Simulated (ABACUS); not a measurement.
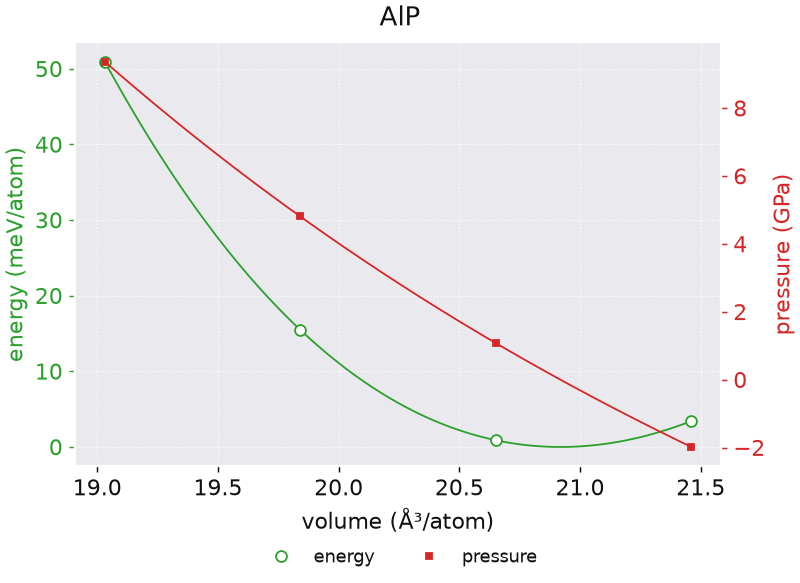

The figure shows the energy and pressure against volume for AlP, space group F-43m (No. 216).

Cell as given: a = 3.854 Å, b = 3.854 Å, c = 3.854 Å, α = 60.00°, β = 60.00°, γ = 60.00°; 2 atoms.

How it was computed, with ABACUS 3.10.1: DFT in plane waves or numerical atomic orbitals with pseudopotentials, no spin polarisation; energies at scaled volumes of the given cell, shape and fractions fixed, counted from the fit's minimum, third-order Birch-Murnaghan fit. Level: PBE.

| setting | value |
| --- | --- |
| k mesh | 7×7×7 |
| occupations | Fermi–Dirac |
| smearing width | 0.05 eV |
| potentials | unnamed-code NC PBE |
| wave cutoff | 1361 eV |
| density cutoff | 5442 eV |
| program settings | basis TZDP |

### How stiff is the solid, and where is its volume at rest?

A third-order Birch–Murnaghan fit gives V0 = 20.92 Å³/atom, B0 = 81.7 GPa and B′ = 4.1.

### Read off the course of the pressure.

It falls from 9.37 GPa at volume 19.03 Å³/atom to −1.98 GPa at 21.46 Å³/atom, and changes sign near 20.94 Å³/atom.

Limits of the calculation: home made orbitals.

Timing: 4 of the runs behind this (PBE equation of state; inputs of 2 atoms) needed 7 to 7.6 s of wall time each, on 4 MPI ranks of Intel Xeon 6975P-C (Granite Rapids). The hosts were shared, so the times are rough.
